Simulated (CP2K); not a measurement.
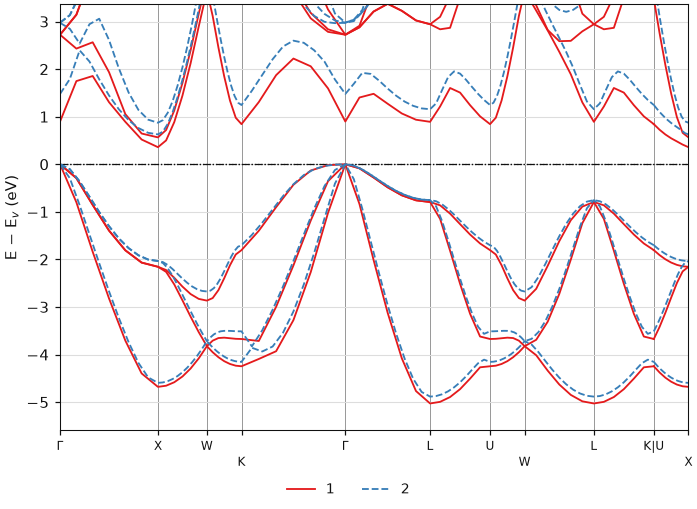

Band structures of antifluorite-type Mg2Ge, space group Fm-3m (No. 225), 3 atoms in the primitive cell (cubic a = 6.378 Å), by two methods on the same cell. Each is counted from its own valence-band top.

> Which curve is which? The methods: PBE, TB-mBJ.

1 is PBE; 2 is TB-mBJ. PBE gives a gap of 0.36 eV along the path and TB-mBJ gives a gap of 0.63 eV along the path.

Settings. PBE: GTH_POTENTIALS Ge GTH-PBE-q4, Mg GTH-PBE-q2; TZVP-MOLOPT-SR-GTH basis, no spin polarisation, no spin-orbit coupling, 7×7×7 k mesh, Fermi-Dirac smearing of 0.05 eV (CP2K 2026.2). TB-mBJ: POTENTIAL_UZH Ge GTH-PBE-q4, Mg GTH-PBE-q10; TZVP-MOLOPT-PBE-GTH basis, no spin polarisation, no spin-orbit coupling, 7×7×7 k mesh, Fermi-Dirac smearing of 0.026 eV (CP2K 2026.2).

Bands are joined in order of energy. The basis of atomic orbitals isn't converged, which shifts gaps and empty levels. Spin-orbit coupling is left out, which matters for Ge. TB-mBJ: this is a model potential without an energy functional, so only levels have meaning. TB-mBJ: the potentials were made for another functional. TB-mBJ: with pseudopotentials the parameter c of TB-mBJ lacks the core density, which can leave the gap too small. LDA, GGA and most meta-GGA functionals understate gaps.

Wall time of the runs with 3 atoms in the input: PBE band structure, 31 s on one thread of Arm Neoverse V1; TB-mBJ band structure, 85 s on one thread of Arm Neoverse V2. Launch command: `OMP_NUM_THREADS=1 cp2k.psmp -i mg2ge_bands.inp -o mg2ge_bands.out`. The times give a sense of scale, and aren't a controlled comparison. The hosts were shared, so the times are rough.
